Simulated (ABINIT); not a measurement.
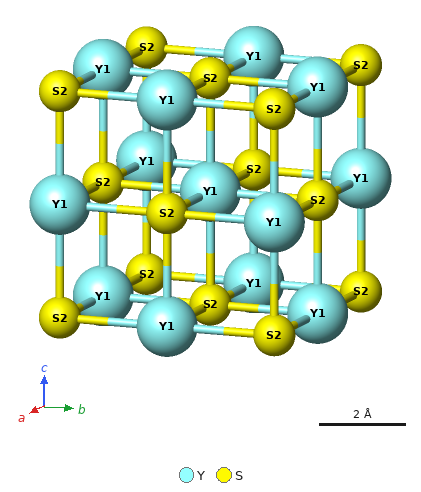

Fig. 1: The structure (ball-and-stick view of the cell 4 times as large as that of the calculation, set on its symmetry axes, seen at an oblique angle; atoms are numbered from 1 in the order of the input). An atom can appear more than once, as a periodic image. Near neighbours in the periodic cell (some may lie outside the picture): Y has 6 S at 2.71 Å; S has 6 Y at 2.71 Å.

## Phonon bands calculation, with input and output: YS (part 1 of 4)

YS (2 atoms in the cell), computed with Kohn-Sham DFT of a periodic cell, LDA, PseudoDojo NC SR LDA v0.4.1 standard, no spin polarisation (ABINIT 10.8.3).

The structure derives from an entry of the Crystallography Open Database.

Log
```
.Version 10.8.3 of ABINIT
 DATASET    1 : space group Fm -3 m (#225); Bravais cF (face-center cubic)
================================================================================
 Values of the parameters that define the memory need for DATASET  1.
     intxc =       0    ionmov =       0      iscf =       7    lmnmax =       6
     lnmax =       6     mgfft =      40  mpssoang =       3    mqgrid =    3001
     natom =       2  nloc_mem =       1    nspden =       1   nspinor =       1
    nsppol =       1      nsym =      48    n1xccc =    2501    ntypat =       2
    occopt =       3   xclevel =       1
       mpw =        2778          nfft =       64000          nkpt =          10
================================================================================
================================================================================

 DATASET    2 : space group Fm -3 m (#225); Bravais cF (face-center cubic)
================================================================================
 Values of the parameters that define the memory need for DATASET  2 (RF).
     intxc =       0      iscf =       7    lmnmax =       6     lnmax =       6
     mgfft =      40  mpssoang =       3    mqgrid =    3001     natom =       2
  nloc_mem =       1    nspden =       1   nspinor =       1    nsppol =       1
      nsym =      48    n1xccc =    2501    ntypat =       2    occopt =       3
   xclevel =       1
      nfft =       64000          nkpt =         128
================================================================================
================================================================================

 DATASET    3 : space group Fm -3 m (#225); Bravais cF (face-center cubic)
================================================================================
 Values of the parameters that define the memory need for DATASET  3 (RF).
     intxc =       0      iscf =       7    lmnmax =       6     lnmax =       6
     mgfft =      40  mpssoang =       3    mqgrid =    3001     natom =       2
  nloc_mem =       1    nspden =       1   nspinor =       1    nsppol =       1
      nsym =      48    n1xccc =    2501    ntypat =       2    occopt =       3
   xclevel =       1
      nfft =       64000          nkpt =         256
================================================================================
================================================================================

 DATASET    4 : space group Fm -3 m (#225); Bravais cF (face-center cubic)
================================================================================
 Values of the parameters that define the memory need for DATASET  4 (RF).
     intxc =       0      iscf =       7    lmnmax =       6     lnmax =       6
     mgfft =      40  mpssoang =       3    mqgrid =    3001     natom =       2
  nloc_mem =       1    nspden =       1   nspinor =       1    nsppol =       1
      nsym =      48    n1xccc =    2501    ntypat =       2    occopt =       3
   xclevel =       1
      nfft =       64000          nkpt =         256
================================================================================
================================================================================

--------------------------------------------------------------------------------
------------- Echo of variables that govern the present computation ------------
--------------------------------------------------------------------------------
 -outvars: echo values of preprocessed input variables --------
            acell      7.2379010088E+00  7.2379010088E+00  7.2379010088E+00 Bohr
              amu      8.89058500E+01  3.20660000E+01
          chkprim           0
      chksymtnons           0
             ecut      3.60000000E+01 Hartree
           ecutsm      5.00000000E-01 Hartree
           getwfk1          0
           getwfk2          1
           getwfk3          1
           getwfk4          1
              ixc           7
           jdtset        1    2    3    4
                       outvar_i_n : Printing only first  50 k-points.
           kptopt1          1
           kptopt2          2
           kptopt3          3
           kptopt4          3
         kptrlatt        4   -4    4     -4    4    4     -4   -4    4
          kptrlen      4.09437511E+01
            natom           2
            nband1         17
            nband2         17
            nband3         17
            nband4         17
           nbdbuf1          4
           nbdbuf2          2
           nbdbuf3          2
           nbdbuf4          2
           ndtset           4
            ngfft          40      40      40
             nkpt1         10
             nkpt2        128
             nkpt3        256
             nkpt4        256
            nline1          6
            nline2          4
            nline3          4
            nline4          4
             nqpt1          0
             nqpt2          1
             nqpt3          1
             nqpt4          1
            nstep          80
             nsym          48
           ntypat           2
                       prtocc : prtvol=0, do not print more k-points.
                       prtocc : prtvol=0, do not print more k-points.
                       prtocc : prtvol=0, do not print more k-points.
           occopt           3
        optdriver1          0
        optdriver2          1
        optdriver3          1
        optdriver4          1
           prtden           0
        prtebands           0
           prteig           0
            prtwf1          1
            prtwf2          0
            prtwf3          0
            prtwf4          0
              qpt1     0.00000000E+00  0.00000000E+00  0.00000000E+00
              qpt2     0.00000000E+00  0.00000000E+00  0.00000000E+00
              qpt3     5.00000000E-01  0.00000000E+00  0.00000000E+00
              qpt4     5.00000000E-01  5.00000000E-01  0.00000000E+00
           rfphon1          0
           rfphon2          1
           rfphon3          1
           rfphon4          1
            rprim      0.0000000000E+00  7.0710678120E-01  7.0710678120E-01
                       7.0710678120E-01  0.0000000000E+00  7.0710678120E-01
                       7.0710678120E-01  7.0710678120E-01  0.0000000000E+00
           shiftk      5.00000000E-01  5.00000000E-01  5.00000000E-01
          spgroup         225
           tolsym      1.00000000E-06
           tolvrs1     1.00000000E-15
           tolvrs2     1.00000000E-10
           tolvrs3     1.00000000E-10
           tolvrs4     1.00000000E-10
           tolwfr1     1.00000000E-14
           tolwfr2     0.00000000E+00
           tolwfr3     0.00000000E+00
           tolwfr4     0.00000000E+00
           tsmear      1.83747000E-03 Hartree
            typat      1  2
                       outvars : Printing only first  50 k-points.
           xangst      2.7083124982E+00  2.7083124982E+00  2.7083124982E+00
                       0.0000000000E+00  0.0000000000E+00  0.0000000000E+00
            xcart      5.1179688850E+00  5.1179688850E+00  5.1179688850E+00
                       0.0000000000E+00  0.0000000000E+00  0.0000000000E+00
             xred      5.0000000000E-01  5.0000000000E-01  5.0000000000E-01
                       0.0000000000E+00  0.0000000000E+00  0.0000000000E+00
            znucl       39.00000   16.00000

================================================================================

 chkinp: Checking input parameters for consistency, jdtset=   1.

 chkinp: Checking input parameters for consistency, jdtset=   2.

 chkinp: Checking input parameters for consistency, jdtset=   3.

 chkinp: Checking input parameters for consistency, jdtset=   4.

================================================================================
== DATASET  1 ==================================================================

--- !DatasetInfo
iteration_state: {dtset: 1, }
dimensions: {natom: 2, nkpt: 10, mband: 17, nsppol: 1, nspinor: 1, nspden: 1, mpw: 2778, }
cutoff_energies: {ecut:  36.0, pawecutdg:  -1.0, }
electrons: {nelect:   1.70000000E+01, charge:   0.00000000E+00, occopt:   3.00000000E+00, tsmear:   1.83747000E-03, }
meta: {optdriver: 0, ionmov: 0, optcell: 0, iscf: 7, paral_kgb: 0, }
...

 Exchange-correlation functional for the present dataset will be:
  LDA: Perdew-Wang 92 LSD fit to Ceperley-Alder data - ixc=7
  J.P.Perdew and Y.Wang, PRB 45, 13244 (1992)

 Real(R)+Recip(G) space primitive vectors, cartesian coordinates (Bohr,Bohr^-1):
 R(1)=  0.0000000  5.1179689  5.1179689  G(1)= -0.0976950  0.0976950  0.0976950
 R(2)=  5.1179689  0.0000000  5.1179689  G(2)=  0.0976950 -0.0976950  0.0976950
 R(3)=  5.1179689  5.1179689  0.0000000  G(3)=  0.0976950  0.0976950 -0.0976950
 Unit cell volume ucvol=  2.6811612E+02 bohr^3
 Angles (23,13,12)=  6.00000000E+01  6.00000000E+01  6.00000000E+01 degrees

 getcut: wavevector=  0.0000  0.0000  0.0000  ngfft=  40  40  40
         ecut(hartree)=     36.000   => boxcut(ratio)=   2.04612

--- Pseudopotential description ------------------------------------------------
- pspini: atom type   1  psp file is ./Y.upf
  39.00000  11.00000  180309                  znucl, zion, pspdat
12 -1012 2 -1 1724                            pspcod,pspxc,lmax,lloc,mmax
     nproj     2     2     2

- pspini: atom type   2  psp file is ./S.upf
  16.00000   6.00000  180309                  znucl, zion, pspdat
12 -1012 2 -1 1132                            pspcod,pspxc,lmax,lloc,mmax
     nproj     2     2     2

   4.61356209E+02                                ecore*ucvol(ha*bohr**3)
--------------------------------------------------------------------------------

================================================================================

--- !BeginCycle
iteration_state: {dtset: 1, }
solver: {iscf: 7, nstep: 80, nline: 6, wfoptalg: 0, }
tolerances: {tolwfr: 1.00E-14, tolvrs: 1.00E-15, }
...

     iter   Etot(hartree)      deltaE(h)  residm     vres2
 ETOT  1  -52.044969454572    -5.204E+01 2.740E-02 7.841E+01
 ETOT  2  -52.074886921295    -2.992E-02 9.911E-07 1.782E+01
 ETOT  3  -52.077404804494    -2.518E-03 5.399E-05 4.207E-02
 ETOT  4  -52.077410494027    -5.690E-06 1.932E-07 4.869E-04
 ETOT  5  -52.077410586829    -9.280E-08 2.154E-09 1.026E-05
 ETOT  6  -52.077410587363    -5.341E-10 2.830E-11 6.044E-07
 ETOT  7  -52.077410587452    -8.859E-11 3.202E-12 5.426E-09
 ETOT  8  -52.077410587453    -1.826E-12 1.581E-14 1.860E-11
 ETOT  9  -52.077410587454    -1.563E-13 7.818E-15 8.343E-13
 ETOT 10  -52.077410587454    -4.974E-14 7.876E-15 6.453E-14
 ETOT 11  -52.077410587452     1.378E-12 7.899E-15 9.632E-16

 At SCF step   11  max residual=  7.90E-15 < tolwfr=  1.00E-14 AND vres2   =  9.63E-16 < tolvrs=  1.00E-15 =>converged.

 Cartesian components of stress tensor (hartree/bohr^3)
  sigma(1 1)= -1.16135163E-05  sigma(3 2)=  0.00000000E+00
  sigma(2 2)= -1.16135163E-05  sigma(3 1)=  0.00000000E+00
  sigma(3 3)= -1.16135163E-05  sigma(2 1)=  0.00000000E+00

--- !ResultsGS
iteration_state: {dtset: 1, }
comment   : Summary of ground state results
lattice_vectors:
- [  0.0000000,   5.1179689,   5.1179689, ]
- [  5.1179689,   0.0000000,   5.1179689, ]
- [  5.1179689,   5.1179689,   0.0000000, ]
lattice_lengths: [   7.23790,    7.23790,    7.23790, ]
lattice_angles: [ 60.000,  60.000,  60.000, ] # degrees, (23, 13, 12)
lattice_volume:   2.6811612E+02
convergence: {deltae:  1.378E-12, res2:  9.632E-16, residm:  7.899E-15, diffor: null, }
etotal    :  -5.20774106E+01
entropy   :   0.00000000E+00
fermie    :   3.71327058E-01
cartesian_stress_tensor: # hartree/bohr^3
- [ -1.16135163E-05,   0.00000000E+00,   0.00000000E+00, ]
- [  0.00000000E+00,  -1.16135163E-05,   0.00000000E+00, ]
- [  0.00000000E+00,   0.00000000E+00,  -1.16135163E-05, ]
pressure_GPa:   3.4168E-01
xred      :
- [  5.0000E-01,   5.0000E-01,   5.0000E-01,  Y]
- [  0.0000E+00,   0.0000E+00,   0.0000E+00,  S]
cartesian_forces: # hartree/bohr
- [ -0.00000000E+00,  -0.00000000E+00,  -0.00000000E+00, ]
- [ -0.00000000E+00,  -0.00000000E+00,  -0.00000000E+00, ]
force_length_stats: {min:   0.00000000E+00, max:   0.00000000E+00, mean:   0.00000000E+00, }
...

 Integrated electronic density in atomic spheres:
 ------------------------------------------------
 Atom  Sphere_radius  Integrated_density
    1        2.00000          7.53767701
    2        2.00000          4.00684422
================================================================================

 ----iterations are completed or convergence reached----

 Mean square residual over all n,k,spin=   24.826E-16; max=  78.993E-16
 reduced coordinates (array xred) for    2 atoms
       0.500000000000      0.500000000000      0.500000000000
       0.000000000000      0.000000000000      0.000000000000
 rms dE/dt=  0.0000E+00; max dE/dt=  0.0000E+00; dE/dt below (all hartree)
    1       0.000000000000      0.000000000000      0.000000000000
    2       0.000000000000      0.000000000000      0.000000000000

 cartesian coordinates (angstrom) at end:
    1      2.70831249820301     2.70831249820301     2.70831249820301
    2      0.00000000000000     0.00000000000000     0.00000000000000

 cartesian forces (hartree/bohr) at end:
    1     -0.00000000000000    -0.00000000000000    -0.00000000000000
    2     -0.00000000000000    -0.00000000000000    -0.00000000000000
 frms,max,avg= 0.0000000E+00 0.0000000E+00   0.000E+00  0.000E+00  0.000E+00 h/b

 cartesian forces (eV/Angstrom) at end:
    1     -0.00000000000000    -0.00000000000000    -0.00000000000000
    2     -0.00000000000000    -0.00000000000000    -0.00000000000000
 frms,max,avg= 0.0000000E+00 0.0000000E+00   0.000E+00  0.000E+00  0.000E+00 e/A
 length scales=  7.237901008800  7.237901008800  7.237901008800 bohr
              =  3.830132266030  3.830132266030  3.830132266030 angstroms
 Fermi (or HOMO) energy (hartree) =   0.37133   Average Vxc (hartree)=  -0.41012
 Eigenvalues (hartree) for nkpt=  10  k points:
 kpt#   1, nband= 17, wtk=  0.09375, kpt= -0.1250 -0.2500  0.0000 (reduced coord)
  -1.21175   -0.48460   -0.47819   -0.47783   -0.16438    0.16549    0.21365    0.21996
   0.34624    0.41626    0.41867    0.44155    0.46076    0.55121    0.69507    0.73067
   0.73312
      occupation numbers for kpt#   1
   2.00000    2.00000    2.00000    2.00000    2.00000    2.00000    2.00000    2.00000
   2.00000    0.00000    0.00000    0.00000    0.00000    0.00000    0.00000    0.00000
   0.00000
 prteigrs : prtvol=0 or 1, do not print more k-points.

--- !EnergyTerms
iteration_state     : {dtset: 1, }
comment             : Components of total free energy in Hartree
kinetic             :  1.56311446757835E+01
hartree             :  6.41867832070568E+00
xc                  : -1.12288940450361E+01
Ewald energy        : -4.21880293650732E+01
psp_core            :  1.72073285312324E+00
local_psp           : -2.81744654757938E+01
non_local_psp       :  5.74383609731315E+00
internal            : -5.20769969389775E+01
'-kT*entropy'       : -4.13648474821183E-04
total_energy        : -5.20774105874523E+01
total_energy_eV     : -1.41709853418570E+03
band_energy         : -4.21179595067919E+00
...

 Cartesian components of stress tensor (hartree/bohr^3)
  sigma(1 1)= -1.16135163E-05  sigma(3 2)=  0.00000000E+00
  sigma(2 2)= -1.16135163E-05  sigma(3 1)=  0.00000000E+00
  sigma(3 3)= -1.16135163E-05  sigma(2 1)=  0.00000000E+00

-Cartesian components of stress tensor (GPa)         [Pressure=  3.4168E-01 GPa]
- sigma(1 1)= -3.41681447E-01  sigma(3 2)=  0.00000000E+00
- sigma(2 2)= -3.41681447E-01  sigma(3 1)=  0.00000000E+00
- sigma(3 3)= -3.41681447E-01  sigma(2 1)=  0.00000000E+00
```

The ABINIT run behind this needed 5.6 min of wall time on 4 MPI ranks of Arm Neoverse V2. The host was shared with other jobs.
